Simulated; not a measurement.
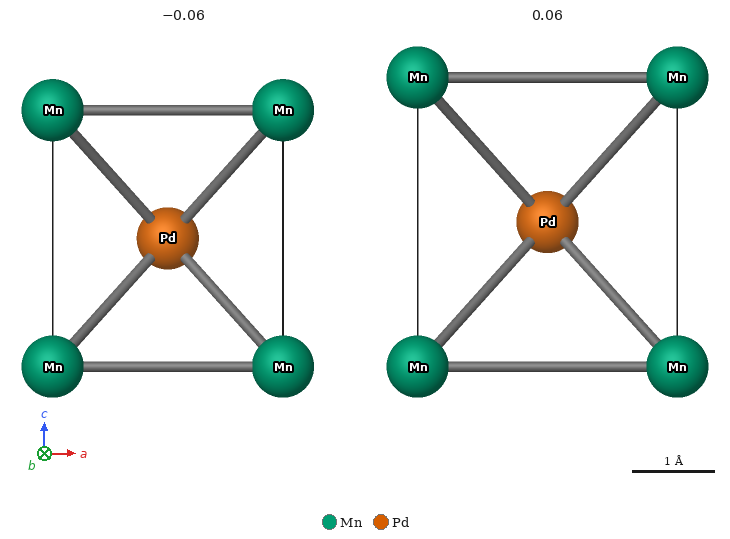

Crystalline MnPd (set up in P4/mmm), under equal strain along all axes (cell held, atoms fixed by symmetry), with energies (extrapolated to zero smearing) counted from the relaxed crystal, which is the row at zero. The picture shows the first and the last member. The picture is a ball-and-stick view of the cell of the calculation, seen along the b axis.

Computed with an electronic-structure code: DFT PBE, scalar-relativistic, plane waves, PAW. (plane-wave cutoff 420 eV; k-point mesh 14 × 14 × 12; occupations gaussian; smearing width 0.1 eV; collinear spin)

| strain | energy (meV/atom) | a (Å) | c (Å) |
| --- | --- | --- | --- |
| −0.06 | 262.15 | 2.829 | 3.149 |
| −0.04 | ? | ? | ? |
| −0.02 | 24.98 | 2.950 | 3.283 |
| 0.0 | 0.00 | 3.010 | 3.350 |
| 0.02 | 21.49 | 3.070 | 3.417 |
| 0.04 | 78.21 | 3.130 | 3.484 |
| 0.06 | 161.53 | 3.191 | 3.551 |

**Estimate the missing row from the others, and compare with the calculation.**

A parabola through three neighbouring rows (−0.06, −0.02, 0.0) gives, with Lagrange weights, (0.3333)(262.15) + (1.0000)(24.98) + (−0.3333)(0.00) = 112.35 meV/atom. The calculation gives 108.37 meV/atom (a = 2.890 Å, c = 3.216 Å). The estimate is 3.98 meV/atom too high. From the first member to the last: Mn–Mn 2.829 → 3.191 Å, Pd–Pd 2.829 → 3.191 Å, Mn–Pd 2.546 → 2.871 Å.

The whole series:

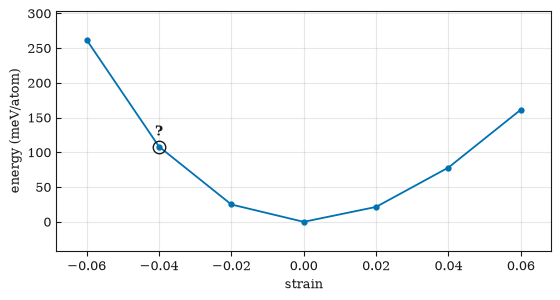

The cells carry a magnetic moment (4.1 to 4.5 μB per cell, summed over the sites, first to last member); only the order that this cell allows was tried.

Time and hardware: 7 of the runs behind this (PBE single point; inputs of 2 atoms) needed 14 to 18 s of wall time each (median 17 s), on one thread (processor not recorded). The program was a development build.
